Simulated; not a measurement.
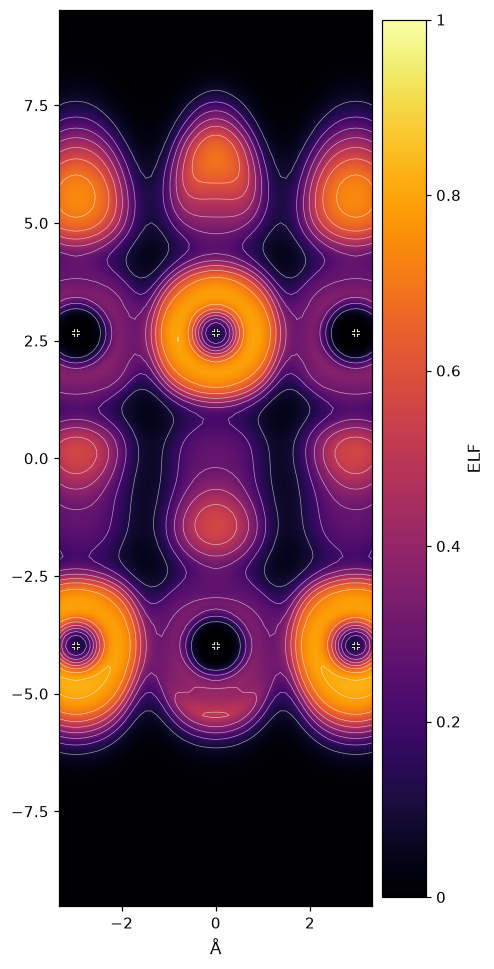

The electron localisation function on a plane through atoms (crosses mark nuclei in the plane).

Method: DFT PBEsol, scalar-relativistic, plane waves, PAW.

Candidates:
A. SnSe (slab), a = 5.95 Å, b = 7.28 Å, c = 25.64 Å, α = 90.00°, β = 90.00°, γ = 114.09°. Not relaxed (largest force component 0.8 eV/Å).
B. In2SbAs, a = 4.46 Å, b = 4.46 Å, c = 21.87 Å, α = 90.00°, β = 90.00°, γ = 120.00°. Space group R3m; a structure from a database of computed crystals, not necessarily the ambient phase.

### Which candidate gave the map?

Candidate A: SnSe on the (010) plane of the calculation cell, a cut from vacuum to vacuum, which holds Sn and Se. Sn–Se (2.97 Å): the ELF is about 0.40 at the midpoint.

Time and hardware: of two timed runs behind this (PBEsol single point), the shorter took 98 s of wall time and the longer 6.2 min, on 1 to 4 threads of Arm Neoverse V1 or Arm Neoverse V2. Shared hosts; development build.
